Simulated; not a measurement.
**KC8: density, localisation and related maps**

Input file:

```
crystal:
  lattice:
    - [4.9734953351, 0.0, 0.0]
    - [-2.4867476676, 4.3071733058, 0.0]
    - [0.0, 0.0, 5.2378170065]
  atoms:
    - { symbol: C, position: [0.1669483306, 0.3338966613, 0.0] }
    - { symbol: C, position: [0.1669483306, 0.8330516694, 0.0] }
    - { symbol: C, position: [0.6666666667, 0.3333333333, 0.0] }
    - { symbol: C, position: [0.6661033387, 0.8330516694, 0.0] }
    - { symbol: C, position: [0.3338966613, 0.1669483306, 0.0] }
    - { symbol: C, position: [0.3333333333, 0.6666666667, 0.0] }
    - { symbol: C, position: [0.8330516694, 0.1669483306, 0.0] }
    - { symbol: C, position: [0.8330516694, 0.6661033387, 0.0] }
    - { symbol: K, position: [0.0, 0.0, 0.5] }
basis:
  ecutwfc: 420
kpoints:
  mp_grid: { grid: [6, 6, 6] }
hamiltonian:
  xc: pbe
  dispersion: d3bj
scf:
  occupations: { method: gaussian, width: 0.1 }
output:
  forces: true
  stress: true
  eigenvalues: true
  write_density: true
  write_potential: true
  elf: true
  volumetric_format: npy
relax:
  adjacent_minimum: "off"
  f_tol: 0.025
  max_steps: 70
  cell: { stress_tol: 0.12 }
```

Command:

```sh
dft run input.yaml --threads 2 --pin off --max-ram 5120MiB --backend cpu --events-out ev --progress --plain --runs-dir out
```

Below, planes, directions and counts refer to the conventional cell (a = 4.97 Å, b = 4.97 Å, c = 5.24 Å, α = 90.00°, β = 90.00°, γ = 120.00°).

The fields are those of the relaxed geometry.

Space group P6/mmm; a cell that goes back to a database of computed crystals (as listed there, or changed since), not necessarily the ambient phase; computed without spin polarisation.

Method: DFT PBE+D3(BJ), scalar-relativistic, plane waves, PAW.

The density is the valence pseudo-density of a PAW calculation; it isn't the true density close to the nuclei.

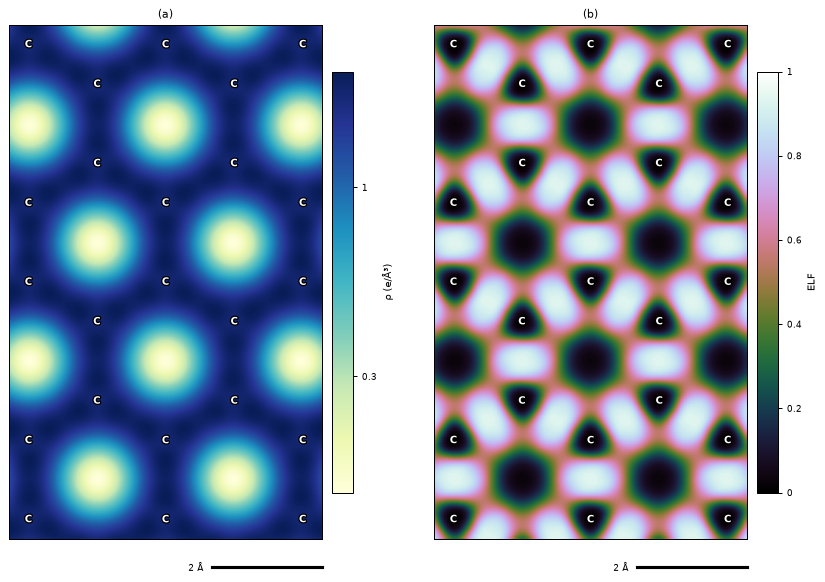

Figure 1. (a) valence pseudo-density; (b) electron localisation function on the (001) plane of the conventional cell.

Q: What do the fields say about this system?

A: The plane passes through C nuclei.
C–C (1.43 Å): ρ is about 2 e/Å³ halfway; the ELF peaks at about 0.95 between the atoms.
Between the atoms the lowest density in this plane is 0.14 e/Å³.

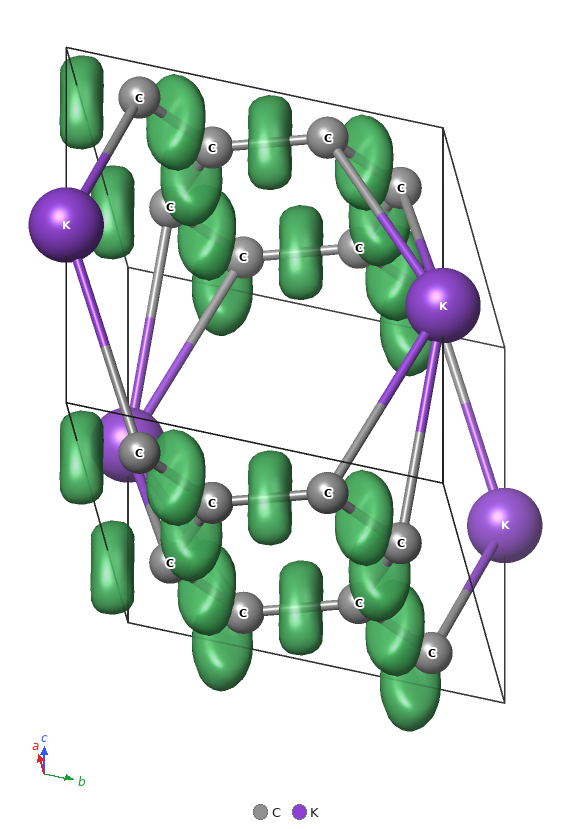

Figure 2. Isosurface of the ELF at 0.8 (green), seen at an oblique angle. Core shells and regions of very low density are left out. Sticks mark near contacts.

Q: Where are the electrons localised?

A: The surface consists of twelve regions between bonded C–C atoms, counted in one cell of 9 atoms. Regions shared between cells count once. Along the contacts the grid gives the following. K–C (2.99 Å): the ELF is about 0.05 at the midpoint; no localised pair shows between them.

Q: Does the calculation make it a metal, or give it a gap?

A: It is gapless in this calculation (a metal or semimetal).

Timing: the PBE+D3(BJ) cell relaxation behind this (9 atoms in its input) took 3.2 s of wall time on 2 threads of Intel Xeon 6975P-C (Granite Rapids), with a peak memory of 0.47 GiB. The host was shared, so the time is rough. The program was a development build.
